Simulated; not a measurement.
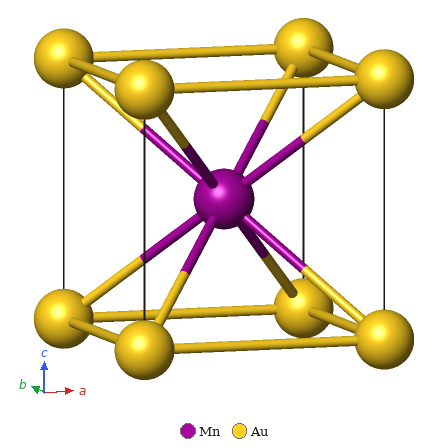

System: MnAu, space group P4/mmm (No. 123). The picture shows the cell.

Structure:
```yaml
crystal:
  lattice:
    - [3.18872, 0.00000, 0.00000]
    - [0.00000, 3.18872, 0.00000]
    - [0.00000, 0.00000, 3.30986]
  atoms:
    - { symbol: Mn, position: [0.50000, 0.50000, 0.50000] }
    - { symbol: Au, position: [0.00000, 0.00000, 0.00000] }
```

Input of one of the runs behind the figure:
```
crystal:
  lattice:
    - [3.188725, 0.0, 0.0]
    - [0.0, 3.188725, 0.0]
    - [0.0, 0.0, 3.309863]
  atoms:
    - { symbol: Mn, position: [0.5, 0.5, 0.5], spin: 4.0 }
    - { symbol: Au, position: [0.0, 0.0, 0.0] }
basis:
  ecutwfc: 420
kpoints:
  mp_grid: { grid: [14, 14, 12] }
hamiltonian:
  xc: pbe
scf:
  occupations: { method: gaussian, width: 0.1 }
  lower_state_search: "off"
output:
  forces: true
  stress: true
  eigenvalues: true
  populations: true
magnetization:
  spin_polarized: true
relax:
  adjacent_minimum: "off"
  f_tol: 0.01
  max_steps: 60
  cell: { stress_tol: 0.05 }
```

Run as:
```bash
dft run input.yaml --threads 1 --pin off --max-ram 2560MiB --backend cpu --events-out ev --progress --plain --runs-dir out
```

How it was computed, with an electronic-structure code: several magnetic starts of one crystal ranked with cell and atoms relaxed in each order, signs over the magnetic atoms (u up, d down); plane-wave DFT of a periodic cell. Level: PBE.

cell charge 0 e; exact exchange fraction 0; potentials PAW default; wave cutoff 420 eV; k mesh 14x14x12; occupation rule Gaussian; occupation width 0.1 eV.

What does the calculation give for the energy above the lowest of each magnetic start? The cases: non-magnetic; ferromagnetic.

Among these starts the lowest is ferromagnetic; non-magnetic is 569 meV/atom higher.

```
magnetic start  energy above the lowest (meV/atom)  largest site moment (μB)    final order
  non-magnetic                                 569                     0.000   non-magnetic
 ferromagnetic                                   0                     3.947  ferromagnetic
```

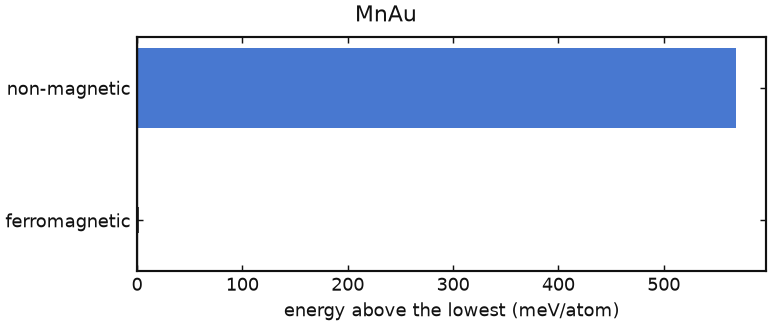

Timing: two timed runs behind this (PBE cell relaxation; inputs of 2 atoms) took 2.5 min of wall time each, on one thread of Arm Neoverse V1. The hosts were shared, and the program was a development build.
